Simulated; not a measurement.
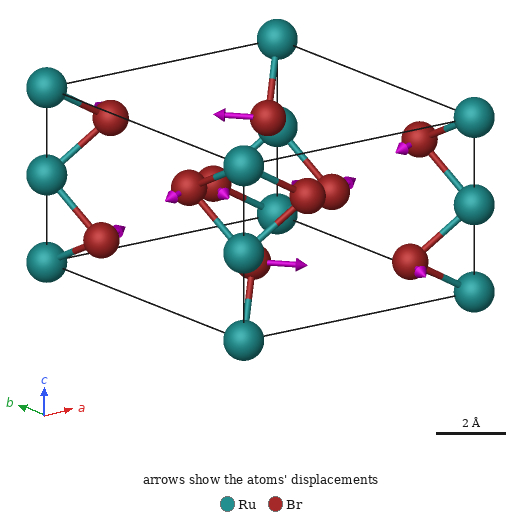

One vibrational mode of a crystal of RuBr3 at the zone centre. The purple arrows are the displacements of the atoms (eigenvector over the root of the mass), of arbitrary overall length and sign. The picture is a ball-and-stick view of the cell of the calculation, seen from a free direction.

Computed with an electronic-structure code, DFT PBE, scalar-relativistic, plane waves, PAW. Set-up: plane-wave cutoff 420 eV; k-point mesh 6 × 6 × 6; occupations fermi dirac; smearing width 0.15 eV; no spin polarisation.

The frequencies depend somewhat on the k-mesh and the smearing.

Question: What mode is this, and where does it lie in the spectrum?

Answer: This is the E₂g mode (doubly degenerate; one member of the set is drawn) at 2.46 THz, optical level 3 of 14, counted from below, Raman-active by symmetry. The Ru atoms stay at rest; atoms of one kind move against one another, with no net shift of their sublattice; it mainly bends the Br–Ru bonds.

Cost: the PBE phonon run behind this needed 17 min of wall time on one thread of Intel Xeon Platinum 8488C (Sapphire Rapids), with a peak memory of 1.8 GiB. The host was shared, and the program was a development build.
